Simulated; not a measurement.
# Fermi surface of SrCuO2 (P4/mmm)

Input

```yaml
crystal:
  lattice:
    - [3.91170311, 0.0, 0.0]
    - [0.0, 3.91170311, 0.0]
    - [0.0, 0.0, 3.44582579]
  atoms:
    - { symbol: Sr, position: [0.5, 0.5, 0.5] }
    - { symbol: Cu, position: [0.0, 0.0, 0.0] }
    - { symbol: O, position: [0.5, 0.0, 0.0] }
    - { symbol: O, position: [0.0, 0.5, 0.0] }
basis:
  ecutwfc: 420
kpoints:
  mp_grid: { grid: [10, 10, 12] }
hamiltonian:
  xc: pbe
scf:
  occupations: { method: gaussian, width: 0.05 }
output:
  forces: true
  eigenvalues: true
  eigenstates:
    nscf_kmesh: { grid: [22, 22, 26] }
    top_band: c6
    de_dk: true
    localisation: true
  stress: true
checkpoint:
  write: ck
  compress: false
  write_wavefunctions: false
  write_every: 100000
```

Launched as:

```sh
dft run input.yaml --threads 1 --pin off --max-ram 3072MiB --backend cpu --events-out ev --progress --plain --runs-dir out
```

These are results of DFT PBE, scalar-relativistic, plane waves, PAW; levels and slopes on a dense k mesh at the converged density, not measurements. No spin polarisation. Mesh 22×22×26, interpolated with the band slopes. The geometry was not relaxed (residual pressure 4 GPa). The cell comes from a database of computed structures, not from a measurement.

Part 1: The sheets

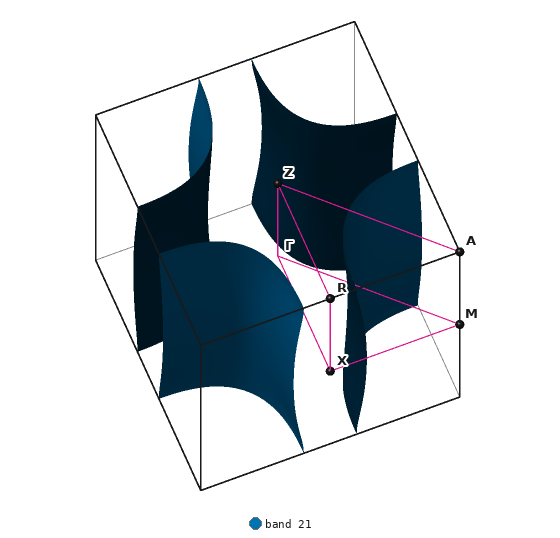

Computed Fermi surface of this crystal. One band crosses. The brighter face of a sheet looks towards empty states.

**What does each sheet look like, and where are the electron and hole pockets?**

One band crosses the Fermi level; this is a quasi-two-dimensional metal.

Band 21: one open hole tube parallel to Γ–Z.

Part 2: Cuts and bands

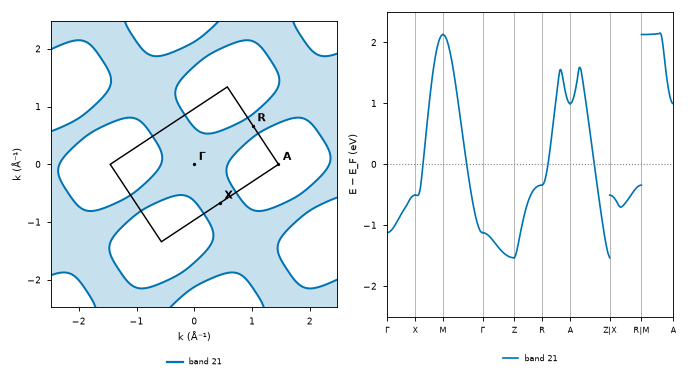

This crystal: cut through the Fermi surface in the plane through Γ, A and R, filled states shaded, and the bands that cross the Fermi level.

**Give each band's level at the labelled points, in eV from the Fermi level.**

| band | Γ | Z | M | A | R | X |
| --- | --- | --- | --- | --- | --- | --- |
| band 21 | −1.12 | −1.53 | +2.13 | +0.99 | −0.34 | −0.51 |

Negative values are filled states.

Part 3: Speeds

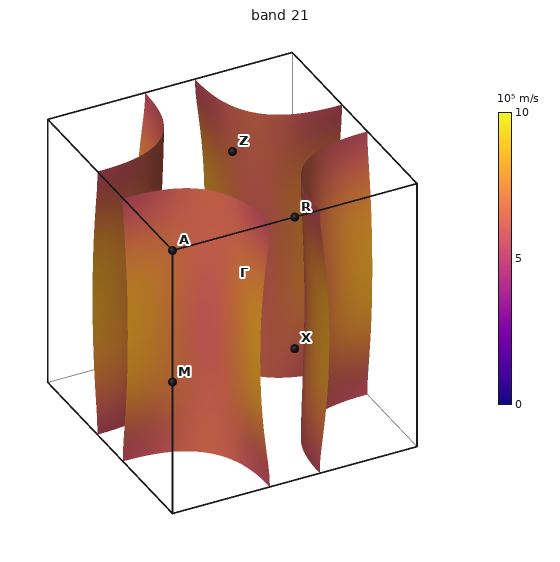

Fermi surface of this crystal, coloured by the Fermi speed.

**How fast are the electrons on each sheet?**

Band 21: 5.8 to 8.2 × 10⁵ m/s over most of the sheet, 6.8 × 10⁵ m/s on average over states.

No Hubbard term was used and no spin, so a compound that is really a magnetic or Mott insulator can come out metallic. Spin-orbit coupling is left out; with Sr it can split, shift or remove sheets. Necks and pockets thinner than about two mesh steps aren't resolved, so separate pockets may in truth be joined.

The run (self-consistency and the dense mesh) took 94 s on 1 thread of Arm Neoverse V1, on a shared host, peak memory 0.89 GiB.
